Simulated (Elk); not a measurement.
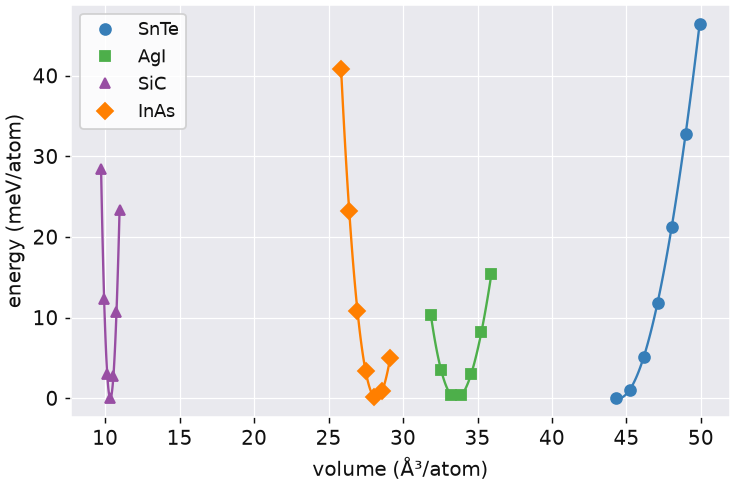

The picture above shows the energy against volume, with one curve for each compound, for AgI, InAs, SiC and SnTe (all in space group F-43m (No. 216)).

Computed with Elk 11.2.3 (patched build): all-electron LAPW DFT, no spin polarisation; energies at scaled volumes of the given cell, shape and fractions fixed, counted from the fit's minimum, third-order Birch-Murnaghan fit. Level: PBEsol.

- occupations: Fermi–Dirac
- smearing width: 0.05 eV
- potentials: APW+lo converged

Settings that differ: SnTe: k mesh 7×7×7; AgI: k mesh 7×7×7; SiC: k mesh 10×10×10; InAs: k mesh 8×8×8.

Q: Order the curves by fitted equilibrium volume, smallest first.

A: SiC 10.347, InAs 28.209, AgI 33.570, SnTe 44.453 Å³/atom.

Q: Order the curves by fitted bulk modulus, smallest first.

A: SnTe 26.6, AgI 34.3, InAs 55.8, SiC 221.1 GPa.

Timing: 4 timed runs behind this (inputs of 2 atoms) took 15 to 24 min of wall time each, on 2 to 4 threads of various Arm Neoverse and Intel Xeon processors. The hosts were shared, so the times are rough.
